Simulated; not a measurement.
## Electronic structure of CaP$_{2}$Ru$_{2}$ in real space

The calculation's input:

```
crystal:
  lattice:
    - [-2.0475873489, 2.0475873489, 5.1018890304]
    - [2.0475873489, -2.0475873489, 5.1018890304]
    - [2.0475873489, 2.0475873489, -5.1018890304]
  atoms:
    - { symbol: Ca, position: [0.0, 0.0, 0.0] }
    - { symbol: P, position: [0.6378805225, 0.6378805225, 0.0] }
    - { symbol: P, position: [0.3621194775, 0.3621194775, 0.0] }
    - { symbol: Ru, position: [0.75, 0.25, 0.5] }
    - { symbol: Ru, position: [0.25, 0.75, 0.5] }
basis:
  ecutwfc: 500
kpoints:
  mp_grid: { grid: [12, 12, 12] }
hamiltonian:
  xc: r2scan
scf:
  occupations: { method: gaussian, width: 0.1 }
output:
  forces: true
  stress: true
  eigenvalues: true
  write_density: true
  write_potential: true
  elf: true
  volumetric_format: npy
relax:
  adjacent_minimum: "off"
  f_tol: 0.01
  max_steps: 30
  cell: { stress_tol: 0.1, fix: [volume] }
```

Run with:

```sh
dft run input.yaml --threads 2 --pin off --max-ram 5120MiB --backend cpu --events-out ev --progress --plain --runs-dir out
```

Below, planes, directions and counts refer to the conventional cell (a = 4.06 Å, b = 4.06 Å, c = 10.39 Å, α = 90.00°, β = 90.00°, γ = 90.00°).

The fields are those of the run's last geometry, not of the input's.

Space group I4/mmm; a structure from a database of computed crystals, not necessarily the ambient phase; changed on purpose from its base cell (volume × 1.06, shape and atoms relaxed); computed pressure about −3 GPa in this cell; computed without spin polarisation.

The calculation used DFT r2SCAN, scalar-relativistic, plane waves, PAW.

In a PAW calculation such maps are meaningful between the atoms, not at the nuclei.

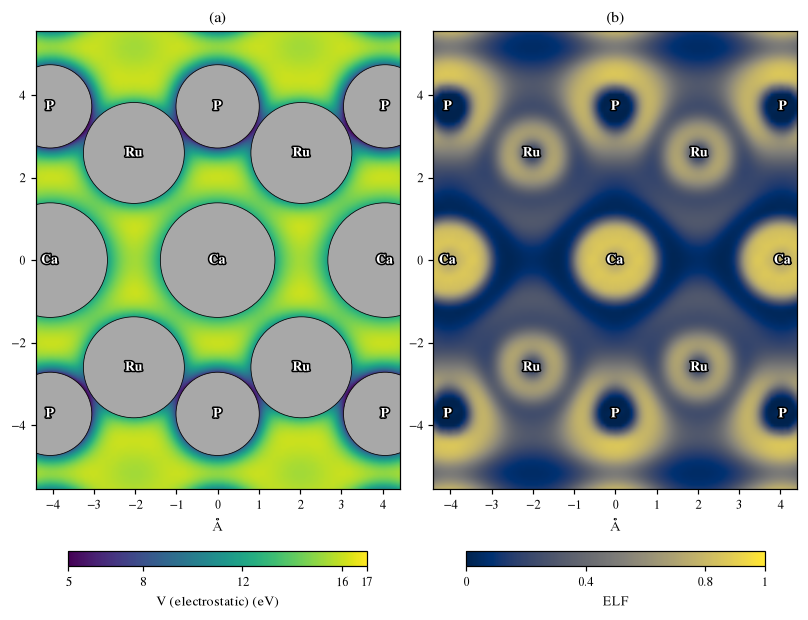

Figure 1. (a) electrostatic potential (local pseudopotential plus Hartree) felt by an electron; (b) ELF on the (010) plane of the conventional cell. Grey discs cover the atomic cores in the potential map.

Question: Interpret the plot.

Answer:
- The plane passes through Ca, P and Ru nuclei.
- P–Ru (2.32 Å): the ELF peaks at about 0.75 in the valence shell of P, 0.8 Å from its nucleus, and is about 0.40 at the midpoint.
- Ca–Ru (3.30 Å): the ELF is about 0.20 at the midpoint: no shared electron pair shows on this line.
- The features right at Ca and Ru lie inside the PAW spheres, where the map follows smoothed inner orbitals and isn't to be read closely.
- Outside the cores the potential energy rises away from the atoms and is highest about 1.8 Å from the nearest atoms; its zero is arbitrary.

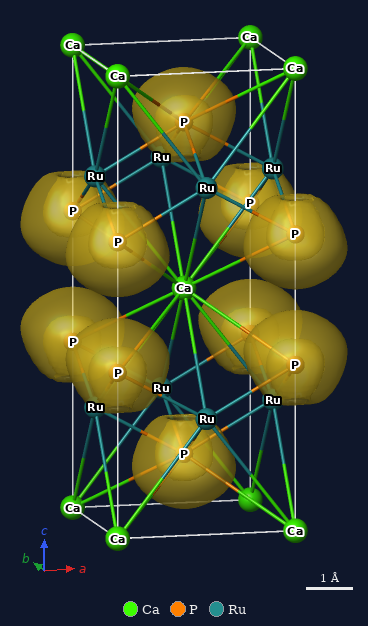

Figure 2. Isosurface of the electron localisation function at 0.65 (yellow), seen slightly off an axis. Only the valence region is drawn (cores and ρ < 0.01 e/Å³ removed). Sticks mark near contacts.

Question: Identify the bonds, lone pairs and shells in this picture.

Answer: At this value the surface marks out four regions wrapped around P (the valence shell of each), counted in one cell of 10 atoms. Any copies at cell faces, edges or corners count once. Profiles from the grid: Ca–P (3.22 Å): the ELF peaks at about 0.75 in the valence shell of P, 0.9 Å from its nucleus, and drops to about 0.05 between the two atoms.

Question: Metal or insulator at this level of theory?

Answer: It has no gap at the Fermi level in this calculation.

Time and hardware: the r2SCAN fixed-volume relaxation behind this (5 atoms in its input) took 46 s on 2 threads of AMD EPYC 9R45 (Zen 5), with a peak memory of 1.2 GiB. The host was shared, so the time is rough. The program was a development build.
